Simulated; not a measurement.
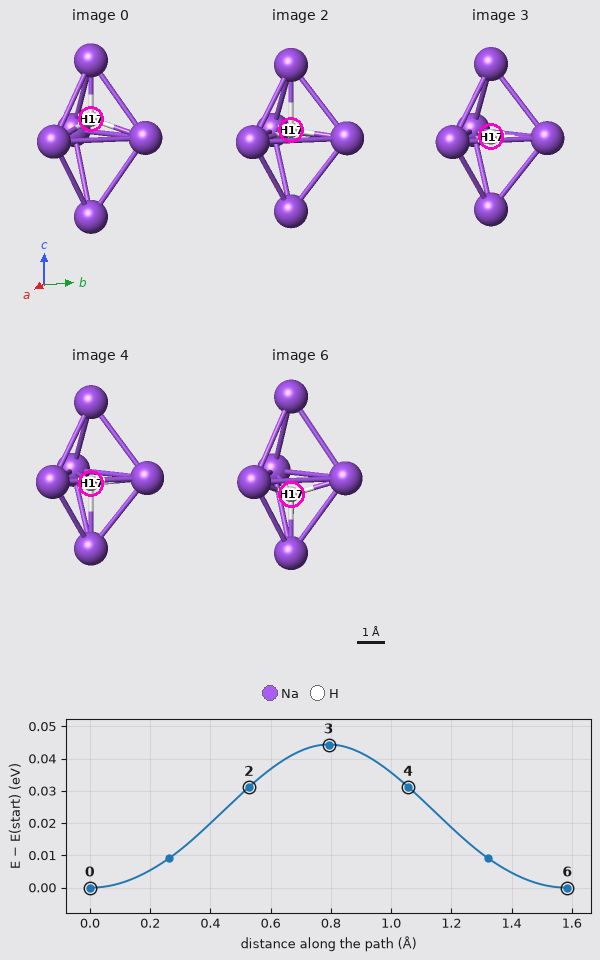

NEB run on a defect cell of composition Na₁₆H (17 atoms in the cell). Images are numbered from 0 (start) to 6 (end). A ball-and-stick model of the atoms within 3.7 Å of the middle of the path, seen slightly off an axis. The moving atom is ringed, with any periodic copies. Bonds to atoms that aren't drawn are left out.

These are results of DFT PBE, scalar-relativistic, plane waves, PAW, not measurements. Run with plane-wave cutoff 420 eV; k-point mesh 4 × 4 × 2; Gaussian smearing 0.1 eV; 5 movable images; climbing image.

What happens along the path, and what is the barrier?

Answer. The barrier is about 0.044 eV in both directions, with image 3 at the top; the ends have the same energy. The H atom travels furthest, 1.37 Å from end to end, along −c, on a straight line. At the highest image its nearest neighbour (Na) is 2.21 Å away, against 2.23 Å at the start, and the surrounding atoms stand up to 0.22 Å off the mean of their end positions. The band converged in 5 iterations. The largest component of the band force went from 0.12 to 0.0067 eV/Å. The climbing image converged on the top of the path. Its curvatures weren't checked.

Limits of the set-up: the periodic images lie only 7.5 Å apart, so the values are limited by the cell's size.

Cost: 7.3 min on 4 threads of AMD EPYC 7B13 (Zen 3) (shared host), peak memory 4.6 GiB.
